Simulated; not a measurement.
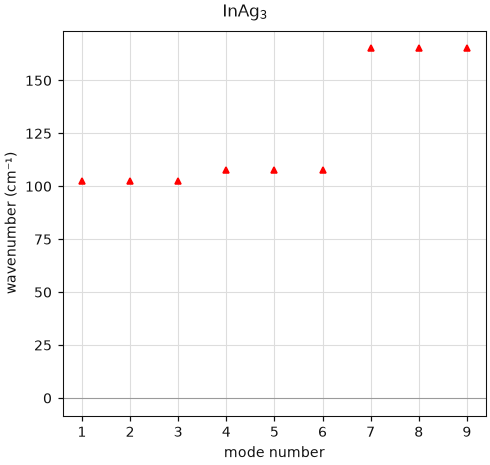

The figure shows the zone-centre optical phonon frequencies (the three acoustic modes are left out) for InAg₃, space group Pm-3m (No. 221).

Starting cell:
```cif
data_structure
_symmetry_space_group_name_H-M 'P 1'
_symmetry_Int_Tables_number 1
_cell_length_a 4.1149
_cell_length_b 4.1149
_cell_length_c 4.1149
_cell_angle_alpha 90.000
_cell_angle_beta 90.000
_cell_angle_gamma 90.000
_cell_volume 69.68
loop_
_atom_site_label
_atom_site_type_symbol
_atom_site_fract_x
_atom_site_fract_y
_atom_site_fract_z
_atom_site_occupancy
In1 In 0.00000 0.00000 0.00000 1
Ag1 Ag 0.00000 0.50000 0.50000 1
Ag2 Ag 0.50000 0.00000 0.50000 1
Ag3 Ag 0.50000 0.50000 0.00000 1
```

How it was computed, with an electronic-structure code: harmonic phonon frequencies at the zone centre with atoms at rest in the given cell, without the long-range term of polar modes, the three translations left out, imaginary frequencies are negative; plane waves with PAW datasets, Γ-centred k mesh. Level: PBEsol, no spin polarisation.

wave cutoff 420 eV; k mesh 10×10×10; occupations Fermi–Dirac; smearing width 0.15 eV; pressure 2 GPa; phonon method linear response.

This calculation gives: highest mode 165.3 cm⁻¹ and lowest optical mode 102.5 cm⁻¹.

Now the cell is compressed by 3.1 % in volume, to 16.87 Å³/atom, with shape and atoms relaxed (pressure 6 GPa against 2). What happens?

The highest mode rises from 165.3 to 179.5 cm⁻¹ (+8.6 %) and the lowest optical mode rises from 102.5 to 111.7 cm⁻¹ (+9.0 %). The shift of the highest mode amounts to a Grüneisen parameter of 2.59.

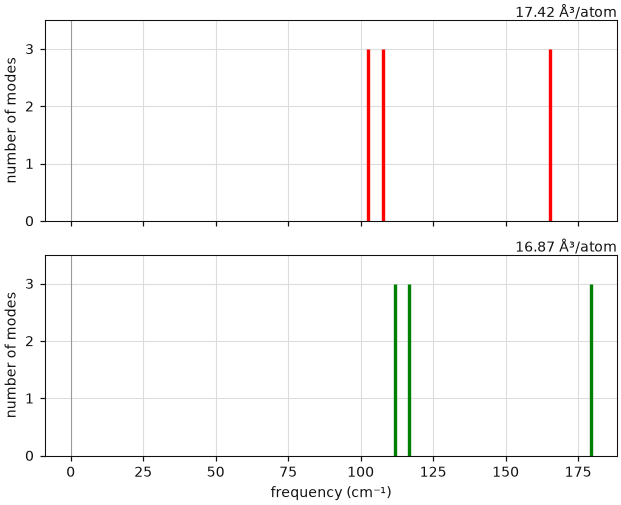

The two results together.

For both, limits of the calculation: metal sensitive to the k mesh.

Of two timed runs behind this (PBEsol phonon), the shorter took 4.6 min of wall time and the longer 5 min, on one thread of Arm Neoverse V1. Launch command: `dft run input.yaml --threads 1 --pin off --max-ram 3072MiB --backend cpu --events-out ev --progress --plain --runs-dir out`. The hosts were shared with other jobs. The program was a development build.
